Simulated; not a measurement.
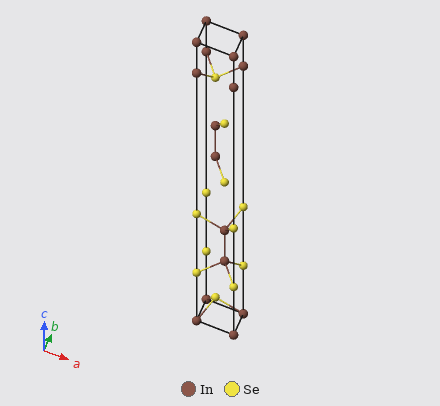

InSe, space group R3m:H (No. 160), a = 4.021 Å, b = 4.021 Å, c = 25.232 Å, α = 90.00°, β = 90.00°, γ = 120.00°

| site | Wyckoff | x | y | z |
| --- | --- | --- | --- | --- |
| In1 | 3a | 0.6667 | 0.3333 | 0.3329 |
| In2 | 3a | 0.6667 | 0.3333 | 0.2225 |
| Se1 | 3a | 0.3333 | 0.6667 | 0.0497 |
| Se2 | 3a | 0.0000 | 0.0000 | 0.1723 |

Source: a calculation's input that goes back to an entry of the Crystallography Open Database (an earlier step may have relaxed or displaced it).

### Compute the Voronoi cell of each site (no radii): faces and volume.

```tsv
site	faces above 1 % of the sphere	volume (Å³)	solid angle by neighbour (%)
In1	10	28.27	Se 59 In 41
In2	10	28.36	Se 59 In 41
Se1	12	30.67	In 58 Se 42
Se2	12	30.48	In 60 Se 40
```

Weighted by multiplicity the volumes add up to the cell volume, 353.3 Å³.

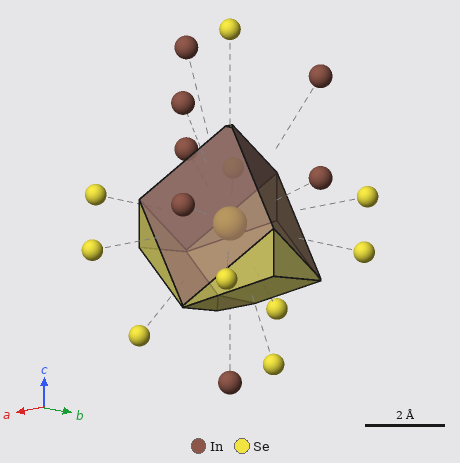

The computed Voronoi cell of Se2, with the neighbours that bound it.

Cost: the calculation behind this (4 atoms in its input) took 3.3 min of wall time on 2 threads of Intel Xeon 6975P-C (Granite Rapids), with a peak memory of 1.6 GiB. The host was shared, and the program was a development build.
